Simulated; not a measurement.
Sn: several calculations on one system

Part 1: Relaxation

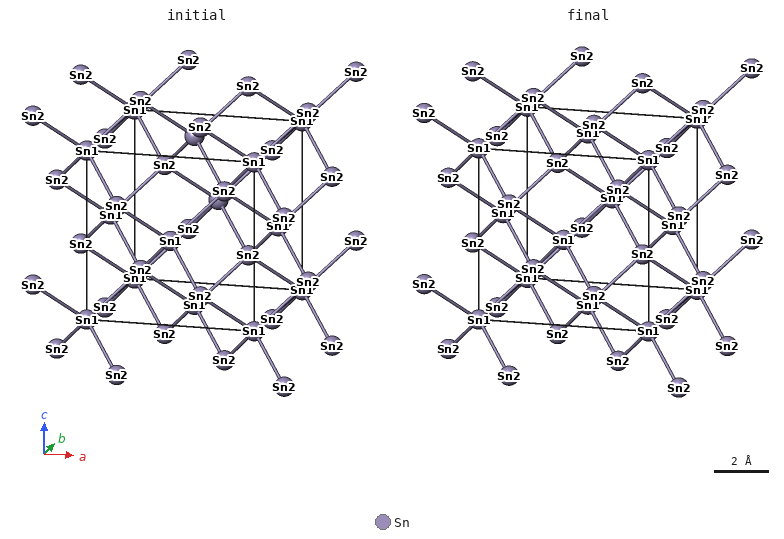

The structure of crystalline Sn (set up in Fd-3m) before (left) and after (right) a relaxation, at one scale.

Style: ball-and-stick. Shown: the conventional cell (4 times the calculation's cell), slightly off an axis. Lengths and directions refer to the drawn axes.

Method: DFT PBE, scalar-relativistic, plane waves, PAW.

Input
```yaml
crystal:
  lattice:
    - [0.0, 3.284986997, 3.284986997]
    - [3.284986997, 0.0, 3.284986997]
    - [3.284986997, 3.284986997, 0.0]
  atoms:
    - { symbol: Sn, position: [0.0, 0.0, 0.0] }
    - { symbol: Sn, position: [0.25, 0.25, 0.25] }
basis:
  ecutwfc: 420
kpoints:
  mp_grid: { grid: [12, 12, 12] }
hamiltonian:
  xc: pbe
scf:
  occupations: { method: gaussian, width: 0.1 }
output:
  forces: true
  stress: true
  eigenvalues: true
relax:
  adjacent_minimum: "off"
  f_tol: 0.005
  max_steps: 80
  cell: { stress_tol: 0.05 }
```

### What changed between the two?

After 2 accepted moves (3 points after the start) the energy has fallen by 6.4 meV per atom. All forces vanish by symmetry, so only the cell relaxes. Pressure: 1.52 GPa at the start and −0.04 GPa at the end. The SCF was repeated once at an unchanged geometry on a basis and grid sized afresh for the cell, which shifted the energy by 0.2 meV per atom at most. The atoms keep their places relative to the cell (all moves are under 0.005 Å). The drawn cell changes as follows: a = b = c 6.570 → 6.658 Å (+1.3 %); the volume changes by +4.1 %. Near-neighbour distances that change, for instance: Sn1–Sn2 2.845 → 2.883 Å. The space group stays Fd-3m (No. 227).

Part 2: Relaxation

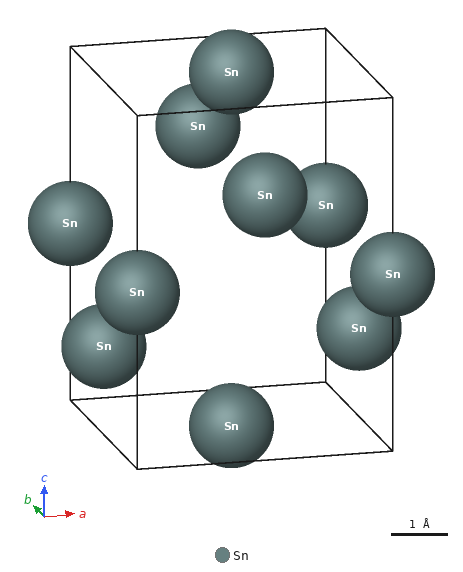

Crystalline Sn (set up in I4_1/amd), before the relaxation. Style: spheres-only. Shown: the cell of the calculation, slightly off an axis.

Case: biaxial strain in the a-b plane of +1.0 %; c and atoms relaxed.

All numbers below come from DFT PBE, scalar-relativistic, plane waves, PAW.

Input
```yaml
crystal:
  lattice:
    - [3.3623966989, 3.3623966989, 0.0]
    - [-3.3623966989, 3.3623966989, 0.0]
    - [0.0, 0.0, 6.6182620172]
  atoms:
    - { symbol: Sn, position: [0.0, 0.0, 0.5] }
    - { symbol: Sn, position: [0.0, 0.5, 0.25] }
    - { symbol: Sn, position: [0.5, 0.5, 0.0] }
    - { symbol: Sn, position: [0.5, 0.0, 0.75] }
basis:
  ecutwfc: 420
kpoints:
  mp_grid: { grid: [10, 10, 6] }
hamiltonian:
  xc: pbe
scf:
  occupations: { method: gaussian, width: 0.1 }
output:
  forces: true
  stress: true
  eigenvalues: true
relax:
  adjacent_minimum: "off"
  f_tol: 0.008
  max_steps: 40
  cell: { stress_tol: 0.015, fix: [a, b, gamma] }
```

Question: Where does the relaxation end?

Answer: The energy falls by 0.6 meV per cell of the calculation in 2 accepted moves (3 points after the start). All forces vanish by symmetry, so only the cell relaxes. The pressure goes from −0.54 to −0.38 GPa. At 1 point the geometry stayed and the basis and grid were re-selected for the new cell (energy shift of 0.1 meV per cell of the calculation at most each time). No atom moves by more than 0.005 Å relative to the cell. The volume changes by −0.5 %, with a = b unchanged at 4.755 Å, c 6.618 → 6.586 Å (−0.5 %). Near-neighbour distances that change, for instance: Sn1–Sn2 2.897 → 2.892 Å.

Part 3: Series

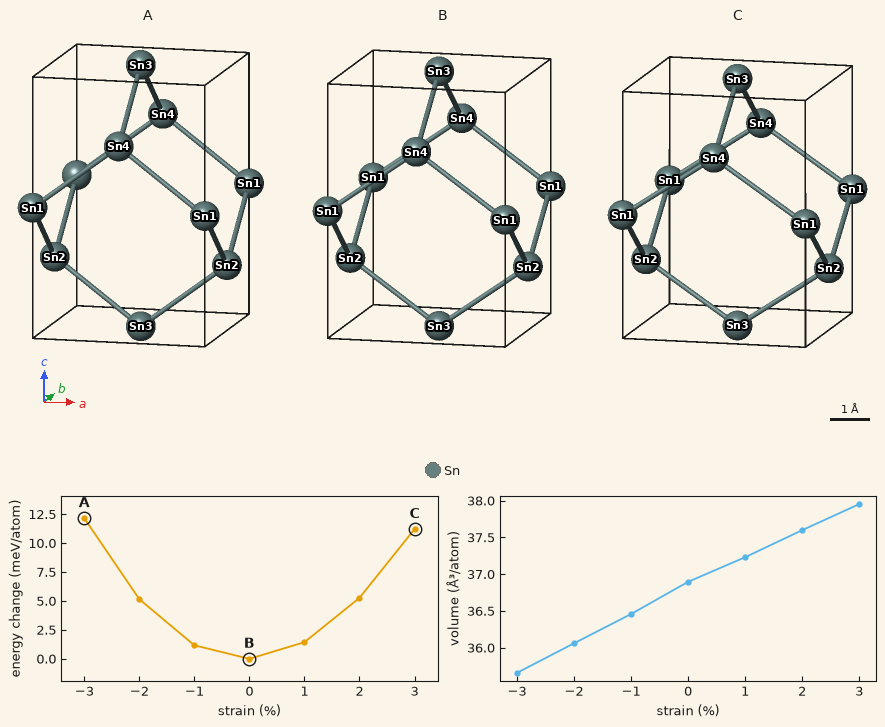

Members of a series of calculations on solid Sn (set up in Fd-3m), marked on the first curve. The picture is a ball-and-stick view of the cell of the calculation, seen slightly off an axis.

Method: DFT PBE, scalar-relativistic, plane waves, PAW. Settings: plane-wave cutoff 420 eV; k-point mesh 10 × 10 × 6; occupations gaussian; smearing width 0.1 eV; no spin polarisation.

**Which kind of strain is it, and how does the structure respond?**

Biaxial strain in the a–b plane, c and atoms relaxed. A (strain −3.0 %): energy change 12.2 meV/atom, volume 35.66 Å³ per atom. B (strain 0.0 %): energy change 0.0 meV/atom, volume 36.90 Å³ per atom. C (strain 3.0 %): energy change 11.2 meV/atom, volume 37.95 Å³ per atom. The rest compares A with C. The volume changes by +6.4 %, with a = b 4.567 → 4.849 Å (+6.2 %), c 6.839 → 6.456 Å (−5.6 %). Near-neighbour distances before and after: Sn–Sn 2.853 → 2.913 Å.

Wall times, where recorded: PBE single point (4 atoms), 7.6 s; PBE cell relaxation (7 runs, 2 to 4 atoms), 13 to 35 s each. They ran on one thread of Intel Xeon 6975P-C (Granite Rapids), where recorded. Each time covers all that its run computed. Some hosts were shared with other jobs. The program was a development build.
